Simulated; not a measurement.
VP₂: several calculations on one system

**1. Relaxation**

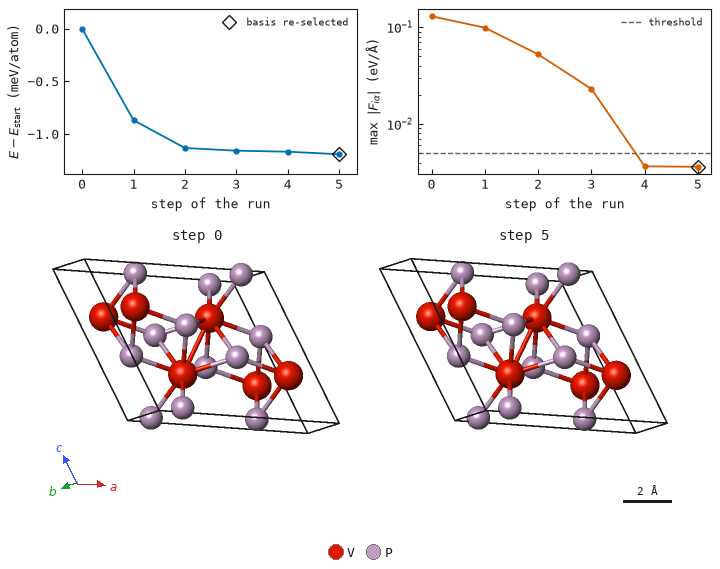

First and last geometry of a relaxation of solid VP$_{2}$ (set up in C2/m), with the history of the run. The picture is a ball-and-stick view of the conventional cell (2 times the calculation's cell), seen from a free direction. Lengths and directions refer to the drawn axes.

All numbers below come from DFT PBE, scalar-relativistic, plane waves, PAW.

Input
```yaml
crystal:
  lattice:
    - [4.2053347459, -1.5574524404, 0.0]
    - [4.2053347459, 1.5574524404, 0.0]
    - [-3.4959567957, 0.0, 6.2431454039]
  atoms:
    - { symbol: V, position: [0.15653864, 0.15653864, 0.69836705] }
    - { symbol: V, position: [0.84346136, 0.84346136, 0.30163295] }
    - { symbol: P, position: [0.85771489, 0.85771489, 0.9697118] }
    - { symbol: P, position: [0.14228511, 0.14228511, 0.0302882] }
    - { symbol: P, position: [0.60051952, 0.60051952, 0.40304786] }
    - { symbol: P, position: [0.39948048, 0.39948048, 0.59695214] }
basis:
  ecutwfc: 420
kpoints:
  mp_grid: { grid: [12, 12, 6] }
hamiltonian:
  xc: pbe
scf:
  occupations: { method: gaussian, width: 0.1 }
output:
  forces: true
  stress: true
  eigenvalues: true
relax:
  adjacent_minimum: "off"
  f_tol: 0.005
  max_steps: 80
  cell: { stress_tol: 0.05 }
```

Run as
```bash
dft run input.yaml --threads 2 --pin off --max-ram 5120MiB --backend cpu --events-out ev --progress --plain --runs-dir out
```

### What do the curves and the structures tell?

It converged. The energy falls by 1.2 meV per atom in 4 accepted moves (5 points after the start). The largest force component goes from 0.13 to 0.0036 eV/Å. Pressure: 1.30 GPa at the start and 0.00 GPa at the end. The SCF was repeated once at an unchanged geometry on a basis and grid sized afresh for the cell, which shifted the energy by less than 0.05 meV per atom at most. The largest moves relative to the cell, 0.014 Å, are those of P5 and P6. P6 goes roughly along +c. Largest moves by element: P 0.014 Å, V 0.003 Å. The volume changes by +0.6 %, with a 8.411 → 8.456 Å (+0.5 %), b 3.115 → 3.107 Å (−0.3 %), c 7.155 → 7.172 Å (+0.2 %). Some distances before and after: P3–P4 2.214 → 2.234 Å, V1–P5 2.478 → 2.488 Å, V1–V2 2.773 → 2.781 Å, V1–P6 2.469 → 2.475 Å. The space group stays C2/m (No. 12). The run took 71 s on 2 threads of Intel(R) Xeon(R) CPU @ 2.60GHz (Ice Lake), with other jobs on the host, peak memory 0.78 GiB.

```
step  E − E(0), meV/atom  largest force component, eV/Å  pressure, GPa  volume, Å³/atom                      note
   0                0.00                         0.1294           1.30           13.630                          
   1               -0.87                         0.0987           0.49           13.657                          
   2               -1.13                         0.0524          -0.01           13.709                          
   3               -1.16                         0.0230          -0.03           13.711                          
   4               -1.17                         0.0037           0.00           13.706                          
   5               -1.19                         0.0036           0.00           13.706  same geometry, new basis
```

**2. Scan**

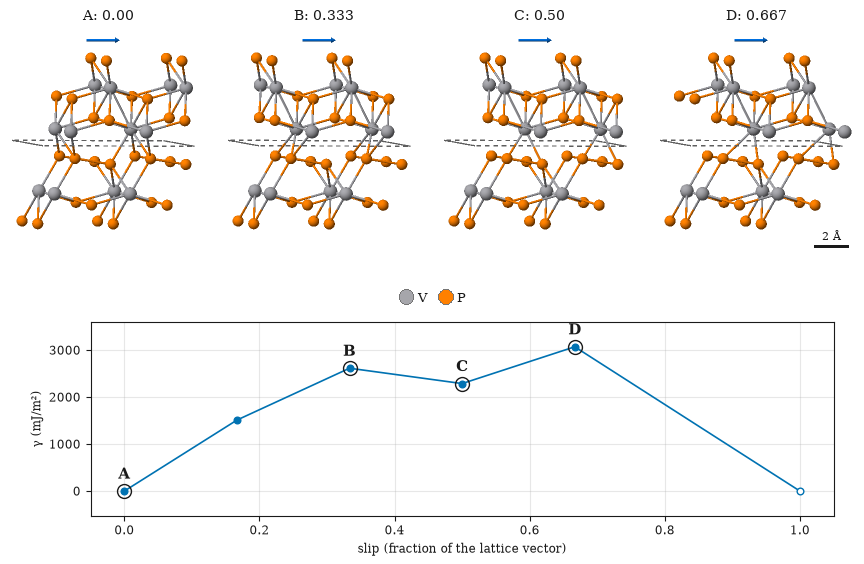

Energy scan for solid VP$_{2}$ (C2/m), in which the crystal above a cut along the (0 0 1) plane of the conventional cell (between a plane of P below and one of V above, 1.70 Å apart) is slid rigidly by fractions of an in-plane lattice vector 4.50 Å long (a generalised stacking fault). One cut stands in each cell, which starts 12.5 Å high; nothing is relaxed, and the dashed outline marks the cut, the arrow on top the direction of slip. The lettered frames are marked on the plot. Hollow markers are points alike by symmetry, not computed again. The picture is a ball-and-stick view of the layers on both sides of the cut, seen from the side, nearly along the cut plane.

The calculation used DFT PBE, scalar-relativistic, plane waves, PAW. Set-up: plane-wave cutoff 420 eV; k-point mesh 16 × 11 × 4; occupations gaussian; smearing width 0.15 eV; no spin polarisation. Energies (free energies at the smearing named) are counted from the relaxed crystal.

### Read off the main features of the energy profile.

The curve starts and ends at zero, since a full lattice vector restores the crystal. Its highest computed point is 3071 mJ/m² at slip 0.667. The points are too sparse to place its extrema closely. Relaxation across the fault would lower the values.

**3. Scan**

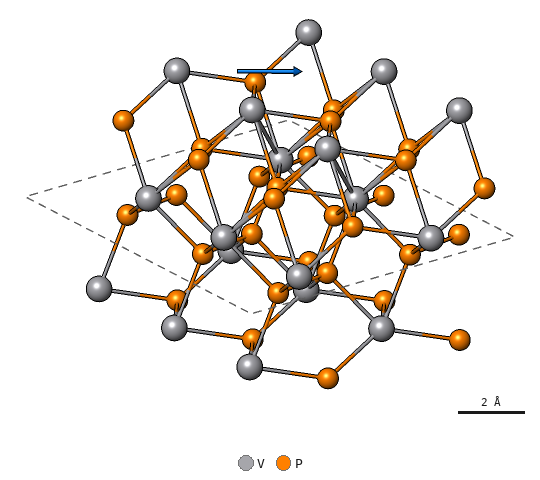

A crystal of VP2 (C2/m): the crystal above a cut along the (0 0 1) plane of the conventional cell (between a plane of P below and one of V above, 1.70 Å apart) is slid rigidly by fractions of an in-plane lattice vector 6.29 Å long (a generalised stacking fault). One cut stands in each cell, which starts 12.5 Å high; nothing is relaxed, and the dashed outline marks the cut, the arrow on top the direction of slip. The picture shows the perfect crystal around the cut (dashed). A ball-and-stick model of the layers on both sides of the cut, seen obliquely from above.

Theory: DFT PBE, scalar-relativistic, plane waves, PAW. Set-up: plane-wave cutoff 420 eV; k-point mesh 16 × 11 × 4; occupations gaussian; smearing width 0.15 eV; no spin polarisation. Energies (free energies at the smearing named) are counted from the relaxed crystal.

The input:
```yaml
crystal:
  lattice:
    - [0.0, 3.1065707331, 0.0]
    - [-4.228048919, 1.5532853665, -0.0059287808]
    - [1.4440224617, 0.0, 12.5243363377]
  atoms:
    - { symbol: V, position: [0.8073427085, 0.385314583, 0.3489858585] }
    - { symbol: V, position: [0.3073427085, 0.385314583, 0.8489858585] }
    - { symbol: V, position: [0.6926572915, 0.614685417, 0.1510141415] }
    - { symbol: V, position: [0.1926572915, 0.614685417, 0.6510141415] }
    - { symbol: P, position: [0.3723681446, 0.2552637108, 0.4850784045] }
    - { symbol: P, position: [0.8723681446, 0.2552637108, 0.9850784045] }
    - { symbol: P, position: [0.1276318554, 0.7447362892, 0.0149215955] }
    - { symbol: P, position: [0.6276318554, 0.7447362892, 0.5149215955] }
    - { symbol: P, position: [0.3998382293, 0.2003235415, 0.200488327] }
    - { symbol: P, position: [0.8998382293, 0.2003235415, 0.700488327] }
    - { symbol: P, position: [0.1001617707, 0.7996764585, 0.299511673] }
    - { symbol: P, position: [0.6001617707, 0.7996764585, 0.799511673] }
basis:
  ecutwfc: 420
kpoints:
  mp_grid: { grid: [16, 11, 4] }
hamiltonian:
  xc: pbe
scf:
  occupations: { method: gaussian, width: 0.15 }
output:
  forces: true
  stress: true
  eigenvalues: true
  write_density: true
  write_potential: true
  elf: true
  volumetric_format: npy
```

Launched with:
```bash
dft run input.yaml --threads 2 --pin off --max-ram 5120MiB --backend cpu --events-out ev --progress --plain --runs-dir out
```

### Predict the energy profile (the slip: 0.000, 0.167, 0.333, 0.500, 1.000).

| slip (fraction of the lattice vector) | γ (mJ/m²) |
| --- | --- |
| 0.000 | 0 |
| 0.167 | 4117 |
| 0.333 | 4571 |
| 0.500 | 2288 |
| 1.000 | 0 |

Points that are alike by symmetry were computed once.

The curve starts and ends at zero, since a full lattice vector restores the crystal. Its highest computed point is 4571 mJ/m² at slip 0.333. The points are too sparse to place its extrema closely. Relaxation across the fault would lower the values.
